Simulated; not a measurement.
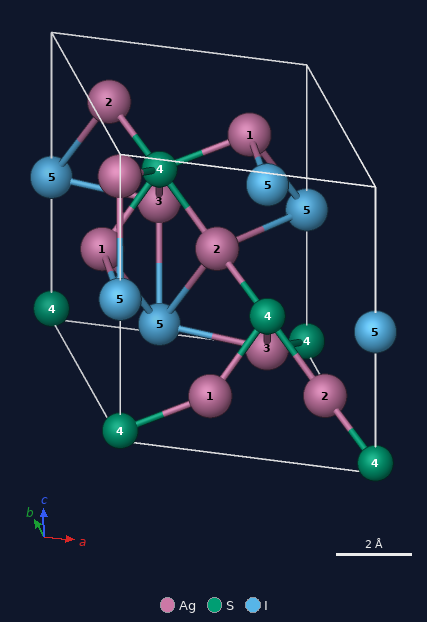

Fig. 1: The structure (ball-and-stick view of the cell 3 times as large as that of the calculation, set on its symmetry axes, seen at an oblique angle; atoms are numbered from 1 in the order of the input). An atom can appear more than once, as a periodic image.

## Ag3SI: single-point calculation

System: Ag3SI (R3, 5 atoms in the cell).
Method: DFT, PBE, plane waves, PAW, no spin polarisation.

The structure derives from an entry of the Crystallography Open Database. The geometry comes from this level: r2SCAN (a point of a series of volumes). It belongs to a series of runs on one base structure; here: volume +8%. Figures and captions count atoms from 1; the log counts them from 0 in places.

**The input**
```yaml
crystal:
  lattice:
    - [3.5502165026, 2.0497184535, 2.9224162165]
    - [-3.5502165026, 2.0497184535, 2.9224162165]
    - [0.0, -4.0994369069, 2.9224162165]
  atoms:
    - { symbol: Ag, position: [0.5331030263, 0.8865355236, 0.0189299319] }
    - { symbol: Ag, position: [0.0189299319, 0.5331030263, 0.8865355236] }
    - { symbol: Ag, position: [0.8865355236, 0.0189299319, 0.5331030263] }
    - { symbol: S, position: [0.035933537, 0.035933537, 0.035933537] }
    - { symbol: I, position: [0.4943979814, 0.4943979814, 0.4943979814] }
kpoints:
  mp_grid: { grid: [2, 2, 2] }
hamiltonian:
  xc: pbe
scf:
  occupations: { method: fermi_dirac, width: 0.02 }
  n_extra_bands: 5
output:
  forces: true
  stress: true
  eigenvalues: true
basis:
  ecutwfc: 260
```

Hardware: 2 threads of Arm Neoverse V2, 24 GiB of memory available, shared host.

Command:
```bash
dft run input.yaml --threads 2 --pin off --max-ram 3686MiB --backend cpu --events-out ev --progress --plain --runs-dir out
```

**Log**
```
Warning: basis.ecutwfc = 260 eV is below the records' recommended 420 eV, and the density's cutoff is lower with it unless basis.ecutrho_ratio is high enough to keep the records' density cutoff: compare with a run at a higher cutoff
scf.n_extra_bands = 5 over 40 filled bands (N_el = 80.0): the run solves 45 bands
Engine: dft, aarch64-unknown-linux-gnu
Pseudopotentials: kind: paw
Pseudopotential: Ag, paw, valence charge 19, recommended cutoff 420 eV (normal), Ag.paw
Pseudopotential: S, paw, valence charge 6, recommended cutoff 420 eV (normal), S.paw
Pseudopotential: I, paw, valence charge 17, recommended cutoff 420 eV (normal), I.paw
Functional definition: PBE
  parameter kappa = 0.804
  parameter beta = 0.06672455060314922
  exchange = pbe_x(kappa = kappa, mu = beta*pi^2/3)
  correlation = pbe_c(beta = beta)
Crystal: 5 atoms, lattice volume = 127.598 Å³
Basis set: ecut = 260 eV, 1219 PW (Γ), exchange–correlation on 54×54×54 points (8 copies of the dense FFT grid, shifted against one another)
Bands: 45, of which v1, the nominal top of the filled ones, is band 40 counted from 1 (39 counted from 0)
Symmetry: 3 space group operations
Space group: R3 (ITA 146), of the structure as read, at distance tolerance 5.0e-5 Å
k-points: 4 of 8
Non-local potential: Ag, projectors of the file, l = 0: 3, l = 1: 2, l = 2: 2, l = 3: 1
Non-local potential: S, projectors of the file, l = 0: 2, l = 1: 2, l = 2: 2
Non-local potential: I, projectors of the file, l = 0: 2, l = 1: 2, l = 2: 2, l = 3: 2
PAW form: soft (Blöchl's): semilocal exchange-correlation on the pseudo side does not see the compensation charge
PAW one-centre angular grid: Ag, 590 points (default); XC on 64 Gauss nodes
PAW one-centre angular grid: S, 110 points (default); XC on 64 Gauss nodes
PAW one-centre angular grid: I, 590 points (default); XC on 64 Gauss nodes
Initial density: superposition of atomic densities (neutral atoms: chi_scale 0, normalization atom), corrected by the library's trained network
Initial wavefunctions: pseudopotential atomic-orbital guess
Functional: x = pbe(κ = 0.804, μ = 0.2195149727645171), c = pbe(β = 0.06672455060314922)
SCF iter   1: F=—  HF=-31183.835062 eV  |F-HF|=—  |Δ(HF+E_count)|=         —  Δρ=1.85e-2  dr2=1.98e-1  ethr=1.77e-3  ⟨swp⟩=7.5  Hψ=677  notcnv=0
preconditioner: auto → Resta (q_TF=auto, 2.524 Å⁻¹)  ε∞=9.5  [insulator: Δε(μ)=0.516 eV  Ē_g=7.657 eV  σ=0.020 eV  W_gap=1.00  n_scr=32 (ndim 8)  ℏωp=22.3 eV  f_vac=0.060  D(μ)=0.00/eV (n_scr^D=0)  ε∞_Penn≈9.5]
SCF iter   2: F=—  HF=-31183.764497 eV  |F-HF|=—  |Δ(HF+E_count)|=   7.06e-2  Δρ=5.54e-3  dr2=1.28e-2  ethr=2.48e-4  ⟨swp⟩=2.0  Hψ=381  notcnv=0  defer=3
SCF iter   3: F=—  HF=-31183.769242 eV  |F-HF|=—  |Δ(HF+E_count)|=   4.75e-3  Δρ=2.80e-3  dr2=5.03e-3  ethr=1.60e-5  ⟨swp⟩=3.0  Hψ=328  notcnv=0  defer=3
SCF iter   4: F=—  HF=-31183.770251 eV  |F-HF|=—  |Δ(HF+E_count)|=   1.01e-3  Δρ=9.17e-4  dr2=5.10e-4  ethr=6.28e-6  ⟨swp⟩=2.5  Hψ=262  notcnv=0  defer=3
SCF iter   5: F=—  HF=-31183.770357 eV  |F-HF|=—  |Δ(HF+E_count)|=   1.06e-4  Δρ=1.65e-4  dr2=3.00e-5  ethr=6.38e-7  ⟨swp⟩=2.0  Hψ=256  notcnv=0  defer=3
SCF iter   6: F=—  HF=-31183.769617 eV  |F-HF|=—  |Δ(HF+E_count)|=   7.40e-4  Δρ=3.73e-5  dr2=3.17e-6  ethr=3.75e-8  ⟨swp⟩=2.0  Hψ=269  notcnv=0  defer=3
SCF iter   7: F=—  HF=-31183.769620 eV  |F-HF|=—  |Δ(HF+E_count)|=   2.14e-6  Δρ=7.75e-6  dr2=1.36e-7  ethr=3.96e-9  ⟨swp⟩=2.0  Hψ=269  notcnv=0  defer=3
SCF iter   8: F=-31183.769620 eV  HF=-31183.769620 eV  |F-HF|=1.01e-8  |Δ(HF+E_count)|=   1.27e-7  Δρ=3.12e-6  dr2=1.61e-8  ethr=1.25e-10  ⟨swp⟩=8.0  Hψ=648  notcnv=0
SCF 1 converged in 8 iterations: F = -31183.769620 eV  dr2 = 1.61e-8
  greatest PAW one-centre occupation: 1.003 electrons in one spin orbital (limit 2), on the I atom at site 4 (counted from 0), in its partial waves of l = 2
SCF converged after 8 iterations
Free energy (F): -31183.769620 eV
Harris-Foulkes:  -31183.769620 eV  (|F-HF|=1.01e-8)
Internal energy: -31183.769619 eV  (E = F + TS)
E sigma→0 (E₀):  -31183.769620 eV
Entropy (-TS):   -0.000000 eV (-0.000 meV/atom)
Fermi energy:    8.821701 eV
--- Per-component energies (eV) ---
  E_band       = -1443.548881
  E_kinetic    = 1898.519786
  E_local      = -11166.732178  (includes V_loc(G=0)·N_el)
  E_nonlocal   = 166.871908
  E_hartree    = 5122.051160
  E_xc         = -778.893570
  E_vxc        = -919.083943  (∫ρ·V_xc dr)
  E_paw        = -17125.594153  (= ΣΔE_a)
  E_vpaw       = -1667.235780  (= ΣTr[D̂ρ^β])
  E_aug_tail   = 0.010487  (compensation charges beyond the density's cutoff)
  E_ewald      = -9300.003061
  E_smearing   = -0.000000  (= −TS)
  E_closure    = 0.000000  (closes the sum)
  Σ components = -31183.769620   (vs F -31183.769620, Δ=0.00e0)
--- Forces (eV/Å), atoms counted from 1 ---
  atom   1  Ag     0.06723788     0.06529586     0.04188727
  atom   2  Ag    -0.09016681     0.02558178     0.04188727
  atom   3  Ag     0.02292893    -0.09087764     0.04188727
  atom   4  S     -0.00000000    -0.00000000    -0.19555378
  atom   5  I     -0.00000000     0.00000000     0.06989855
  max |Σ_I F_I| component: 6.59e-6 eV/Å
--- Stress (GPa, compression-positive) ---
       -2.075152      -0.000000      -0.000000
        0.000000      -2.075152       0.000000
       -0.000000       0.000000      -2.033342
  P = ⅓ Tr σ = -2.0612 GPa (-20.612 kbar)
--- Band table (eV) ---
  k-point 0: bands = ["-82.2510", "-82.2487", "-82.2487", "-45.6977", "-45.6837", "-45.6837", "-45.6671", "-45.6671", "-45.6614", "-45.6556", "-45.6556", "-45.6510", "-35.9001", "-35.9001", "-35.8928", "-35.8928", "-35.8910", "-3.7241", "-3.1778", "4.5986", "4.6039", "4.6039", "5.0344", "5.0382", "5.0382", "5.2937", "5.2937", "5.2938", "5.6495", "5.6495", "5.7592", "5.9794", "5.9794", "6.0765", "6.5201", "6.5201", "6.5809", "8.1141", "8.2515", "8.2515", "9.0744", "11.0678", "11.0678", "15.5155", "15.9233"]
  k-point 1: bands = ["-82.2509", "-82.2494", "-82.2488", "-45.7021", "-45.6877", "-45.6808", "-45.6730", "-45.6662", "-45.6628", "-45.6576", "-45.6548", "-45.6509", "-35.9083", "-35.9031", "-35.8945", "-35.8941", "-35.8902", "-3.4128", "-3.3249", "3.9180", "4.4101", "4.5810", "4.7306", "4.8059", "5.0308", "5.1297", "5.3464", "5.5523", "5.5996", "5.6741", "5.7093", "5.8571", "5.9750", "6.0175", "6.3337", "7.0688", "7.3378", "7.4649", "7.6941", "8.0811", "11.6675", "11.9123", "12.2029", "13.1074", "14.7035"]
  k-point 2: bands = ["-82.2505", "-82.2495", "-82.2490", "-45.7037", "-45.6848", "-45.6811", "-45.6739", "-45.6703", "-45.6596", "-45.6558", "-45.6543", "-45.6515", "-35.9076", "-35.9025", "-35.8977", "-35.8930", "-35.8895", "-3.2873", "-3.2685", "3.6210", "3.9595", "4.6119", "4.8184", "4.8353", "4.9047", "5.1227", "5.3846", "5.4501", "5.5752", "5.7033", "5.7709", "5.7808", "5.8521", "5.9390", "6.2306", "6.2719", "7.6977", "7.9349", "8.2636", "8.5470", "10.4530", "11.0010", "13.3126", "13.4776", "14.7667"]
  k-point 3: bands = ["-82.2500", "-82.2489", "-82.2489", "-45.6996", "-45.6770", "-45.6770", "-45.6770", "-45.6586", "-45.6586", "-45.6510", "-45.6510", "-45.6479", "-35.8973", "-35.8973", "-35.8862", "-35.8824", "-35.8824", "-3.2533", "-3.1420", "3.7600", "3.9089", "3.9089", "5.0922", "5.0922", "5.2148", "5.5301", "5.5301", "5.5655", "5.6480", "5.6480", "5.7070", "5.8660", "5.8660", "5.9652", "6.1071", "6.1071", "6.3290", "7.3299", "7.4922", "7.4922", "12.3898", "13.0903", "13.0903", "15.0634", "15.0634"]
```

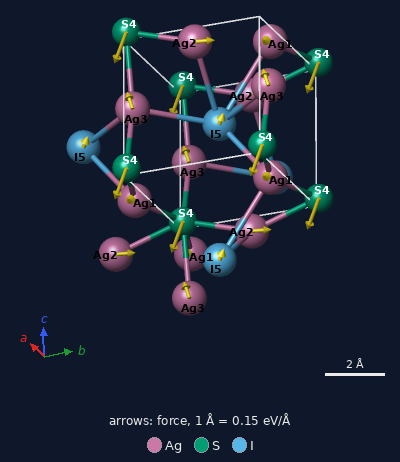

Fig. 2: Forces on the atoms as yellow arrows (ball-and-stick view of the cell of the calculation, seen at an oblique angle; bonded neighbours outside the cell are drawn too; atoms are numbered from 1 in the order of the input). The largest act on S4 (0.20 eV/Å); all 3 Ag atoms (0.10 eV/Å); I5 (0.07 eV/Å). 

**Key numbers**

| quantity | value |
| --- | --- |
| outcome | converged |
| space group (tolerance 0.01 Å) | R3 (146) |
| electrons treated | 80 |
| free energy | −31183.7696 eV |
| Fermi energy | 8.822 eV |
| band gap | 0.53 eV |
| pressure | −2.06 GPa |
| largest force (length of the vector) | 0.196 eV/Å |
| wall time | 0.62 s (CPU time 1.1 s) |
| peak memory | 0.3 GiB |

**Notes**

The program warns: the cutoff is below the recommended one. The k-point mesh is coarse for a cell of this size, so the results may not be converged.
